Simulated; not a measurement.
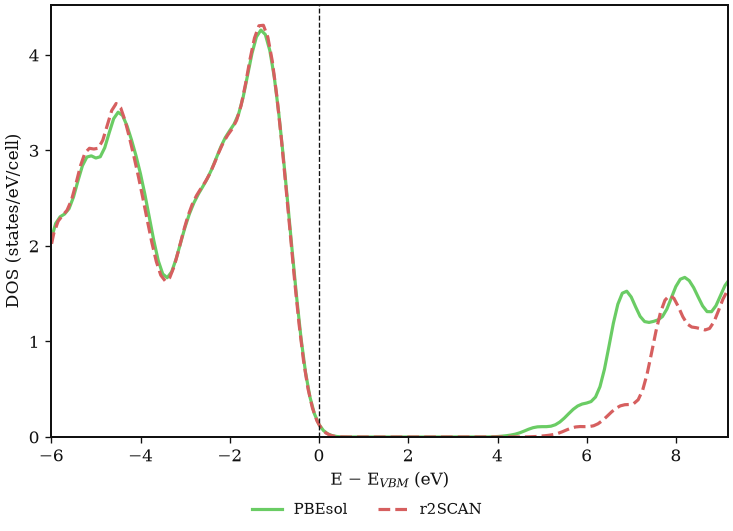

Total densities of states of Al₂O₃, space group R3m, 5 atoms in the primitive cell (a = 3.002 Å, c = 17.300 Å (hexagonal axes)), by two methods on the same cell. The DOS curves are built from the levels of the k mesh with Gaussians 0.55 eV wide, which also blur the band edges; ripples of that width can come from the mesh. Each is counted from its own valence-band top.

> How do the methods compare?

PBEsol gives a gap of 4.17 eV and r2SCAN gives a gap of 5.09 eV.

Settings. PBEsol: built-in PAW, no spin polarisation, no spin-orbit coupling, 10×10×10 k mesh, 420 eV cutoff, Fermi-Dirac smearing of 0.05 eV. r2SCAN: built-in PAW, no spin polarisation, no spin-orbit coupling, 10×10×10 k mesh, 500 eV cutoff, Fermi-Dirac smearing of 0.05 eV.

Gaps are the smallest over all k points computed. The PAW data sets were made with another functional. LDA, GGA and most meta-GGA functionals understate gaps. The usual form of Al2O3 is corundum.

Wall time of the runs with 5 atoms in the input: PBEsol band structure, 9.9 s; r2SCAN band structure, 20 s. They ran on one thread of Intel Xeon at 2.3 GHz. This isn't a like-for-like benchmark. The hosts were shared, and the program was a development build.
